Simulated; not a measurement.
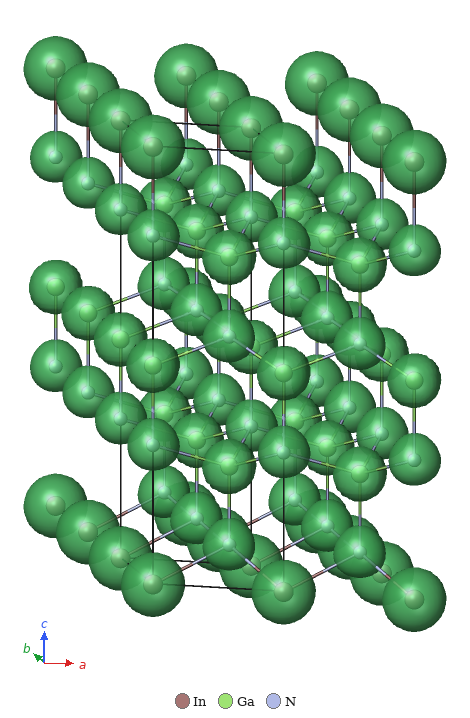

Figure 1: InGa3N4. Isosurface of the valence pseudo-density at 1.5 e/Å³ (green), seen slightly off an axis. Sticks mark near contacts.

Space group P3m1; a cell that goes back to a database of computed crystals (as listed there, or changed since), not necessarily the ambient phase.

Method: DFT r2SCAN, scalar-relativistic, plane waves, PAW.

> How is the density connected at this value?

At this value the density breaks into separate islands; it holds about 60 % of the electrons treated as valence (semicore included). It bridges none of the near contacts. It is pinched off along the sampled Ga–N (1.92 Å), In–N (2.08 Å), Ga–N (1.98 Å) and In–N (2.18 Å) contacts. On the grid the lowest density along these lines, outside the cores, is 0.73 e/Å³ (Ga–N, 1.92 Å), 0.67 e/Å³ (In–N, 2.08 Å), 0.67 e/Å³ (Ga–N, 1.98 Å) and 0.56 e/Å³ (In–N, 2.18 Å).

> Does the calculation make it a metal, or give it a gap?

It is gapped, with a Kohn–Sham gap of 1.1 eV at the computed k-points, an upper bound to the gap of this method.

A run of the r2SCAN cell relaxation behind this (8 atoms in its input) took 2.7 min of wall time on 2 threads of AMD EPYC 7R43 (Zen 3), with a peak memory of 0.85 GiB. The host was shared with other jobs. The program was a development build.
